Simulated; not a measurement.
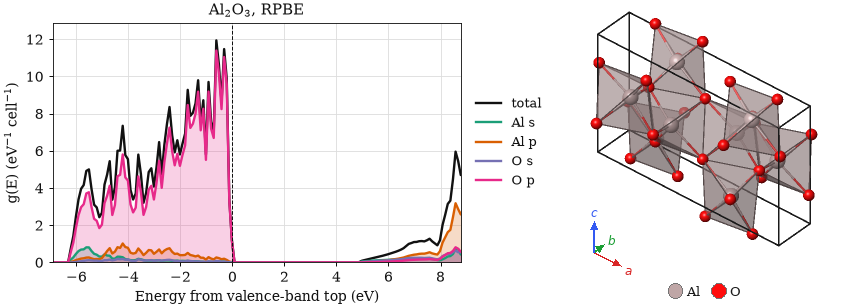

Density of states, beside the structure. Energies are counted from the top of the valence band. The partial curves are projected on Löwdin-orthogonalised atomic shells.

Input of the run:

```yaml
crystal:
  lattice:
    - [4.4334771845, -2.8698963189, 0.0]
    - [4.4334771845, 2.8698963189, 0.0]
    - [-2.1885524425, 0.0, 4.657856567]
  atoms:
    - { symbol: Al, position: [0.742024, 0.927251, 0.418957] }
    - { symbol: Al, position: [0.257976, 0.072749, 0.581043] }
    - { symbol: Al, position: [0.927251, 0.742024, 0.918957] }
    - { symbol: Al, position: [0.072749, 0.257976, 0.081043] }
    - { symbol: O, position: [0.392686, 0.180622, 0.354953] }
    - { symbol: O, position: [0.957358, 0.042642, 0.25] }
    - { symbol: O, position: [0.819378, 0.607314, 0.145047] }
    - { symbol: O, position: [0.607314, 0.819378, 0.645047] }
    - { symbol: O, position: [0.042642, 0.957358, 0.75] }
    - { symbol: O, position: [0.180622, 0.392686, 0.854953] }
hamiltonian:
  xc: rpbe
  pseudopotentials: { kind: paw }
kpoints:
  mp_grid: { grid: [6, 6, 6] }
scf:
  occupations: { method: fermi_dirac, width: 0.05 }
  n_extra_bands: 25
output:
  forces: true
  stress: true
  eigenvalues: true
  dos: { projected: true, de: 0.05, nscf_kmesh: { grid: [9, 9, 9] } }
  write_density: true
  write_potential: true
  elf: true
  volumetric_format: npy
```

System: Al2O3, space group C2/c, 10 atoms in the primitive cell.

RPBE, built-in PAW, no spin polarisation, no spin-orbit coupling, 6×6×6 k mesh in the self-consistent step, 420 eV cutoff.

Question: Is there a gap at the Fermi level, and how wide?

Answer: There is a gap; over the k points computed it is 4.79 eV.

Question: Which states form the top of the valence band?

Answer: By projected weight, the top eV of the valence band is O p almost alone.

The density of states comes from the program's own step for it, whose mesh and broadening can differ from those of the self-consistent step. The PAW data sets were made with another functional. LDA, GGA and most meta-GGA functionals understate gaps. The cell is at 4 GPa in this functional. The usual form of Al2O3 is corundum.

Time and hardware: the run behind this (10 atoms in its input) took 18 s (wall time) on 4 threads of Arm Neoverse V2, with a peak memory of 0.87 GiB. The command was `dft run input.yaml --threads 4 --pin off --max-ram 11264MiB --backend cpu --events-out ev --progress --plain --runs-dir out`. The host was shared with other jobs. The program was a development build.
